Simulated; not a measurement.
The calculation's input:

```
crystal:
  lattice:
    - [7.2700394062, 0.0, 0.0]
    - [-3.6350197031, 6.2960388123, 0.0]
    - [0.0, 0.0, 27.644154195]
  atoms:
    - { symbol: S, position: [0.3333333333, 0.1666666667, 0.3074791126] }
    - { symbol: S, position: [0.3333333333, 0.6666666667, 0.3074791126] }
    - { symbol: S, position: [0.8333333333, 0.1666666667, 0.3074791126] }
    - { symbol: S, position: [0.8333333333, 0.6666666667, 0.3074791126] }
    - { symbol: Zr, position: [0.0, 0.0, 0.3603186523] }
    - { symbol: Zr, position: [0.0, 0.5, 0.3603186523] }
    - { symbol: Zr, position: [0.5, 0.0, 0.3603186523] }
    - { symbol: Zr, position: [0.5, 0.5, 0.3603186523] }
    - { symbol: S, position: [0.1666666667, 0.3333333333, 0.413158192] }
    - { symbol: S, position: [0.1666666667, 0.8333333333, 0.413158192] }
    - { symbol: S, position: [0.6666666667, 0.3333333333, 0.413158192] }
    - { symbol: S, position: [0.6666666667, 0.8333333333, 0.413158192] }
    - { symbol: S, position: [0.3333333333, 0.1666666667, 0.5157880495] }
    - { symbol: S, position: [0.3333333333, 0.6666666667, 0.5157880495] }
    - { symbol: S, position: [0.8333333333, 0.1666666667, 0.5157880495] }
    - { symbol: S, position: [0.8333333333, 0.6666666667, 0.5157880495] }
    - { symbol: Zr, position: [0.0, 0.0, 0.5686836702] }
    - { symbol: Zr, position: [0.0, 0.5, 0.5686836702] }
    - { symbol: Zr, position: [0.5, 0.0, 0.5686836702] }
    - { symbol: Zr, position: [0.5, 0.5, 0.5686836702] }
    - { symbol: S, position: [0.1666666667, 0.3333333333, 0.6217529386] }
    - { symbol: S, position: [0.1666666667, 0.8333333333, 0.6217529386] }
    - { symbol: S, position: [0.6666666667, 0.3333333333, 0.6217529386] }
    - { symbol: S, position: [0.6666666667, 0.8333333333, 0.6217529386] }
    - { symbol: Ag, position: [0.1666666667, 0.3333333333, 0.7121879717], spin: 1.0 }
basis:
  ecutwfc: 420
kpoints:
  mp_grid: { grid: [6, 6, 1] }
hamiltonian:
  xc: pbe
  dispersion: d3bj
scf:
  occupations: { method: gaussian, width: 0.05 }
output:
  forces: true
  eigenvalues: true
  populations: true
  write_density: true
  write_potential: true
  elf: true
  volumetric_format: npy
magnetization:
  spin_polarized: true
relax:
  adjacent_minimum: "off"
  f_tol: 0.03
  max_steps: 70
  constraints: [{ sites: [0, 1, 2, 3, 4, 5, 6, 7, 8, 9, 10, 11] }]
efield:
  axis: 3
  dipole_correction: true
  ramp_width: 0.04
```

Launched as:

```sh
dft run input.yaml --threads 4 --pin off --max-ram 10240MiB --backend cpu --events-out ev --progress --plain --runs-dir out
```

The fields are those of the run's last geometry, not of the input's.

Spin-polarised.

These are results of DFT PBE+D3(BJ), scalar-relativistic, plane waves, PAW, not measurements.

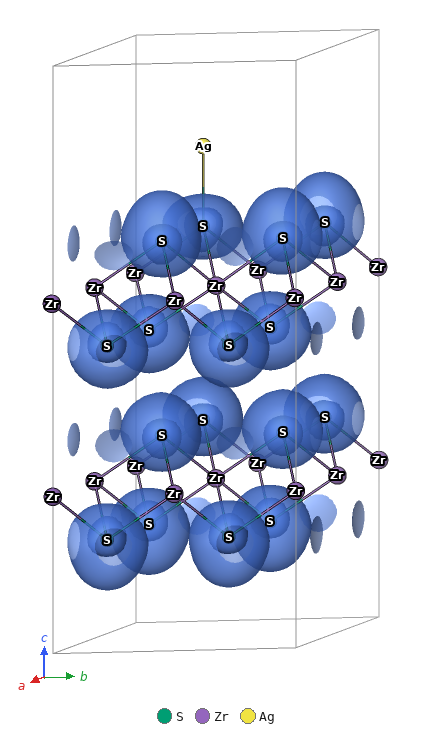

Zr$_{8}$AgS$_{16}$ (slab). Isosurface of the ELF at 0.75 (blue), seen slightly off an axis. Core shells and regions of very low density are left out. Sticks mark near contacts.

In a PAW calculation such maps are meaningful between the atoms, not at the nuclei.

> What do the ELF domains correspond to?

At this value the surface marks out 16 regions wrapped around S (the valence shell of each), counted in one cell of 25 atoms. Counts are for one cell; the picture repeats the cell along the surface. Profiles from the grid: Ag–S (2.38 Å): the ELF peaks at about 0.85 in the valence shell of S, 0.8 Å from its nucleus, and is about 0.30 at the midpoint. Zr–S (2.55 Å): the ELF peaks at about 0.85 in the valence shell of S, 0.8 Å from its nucleus, and is about 0.40 at the midpoint.

The PBE+D3(BJ) relaxation behind this (25 atoms in its input) took 4.8 min on 4 threads of Intel Xeon 6975P-C (Granite Rapids), with a peak memory of 4.3 GiB. The host was shared, and the program was a development build.
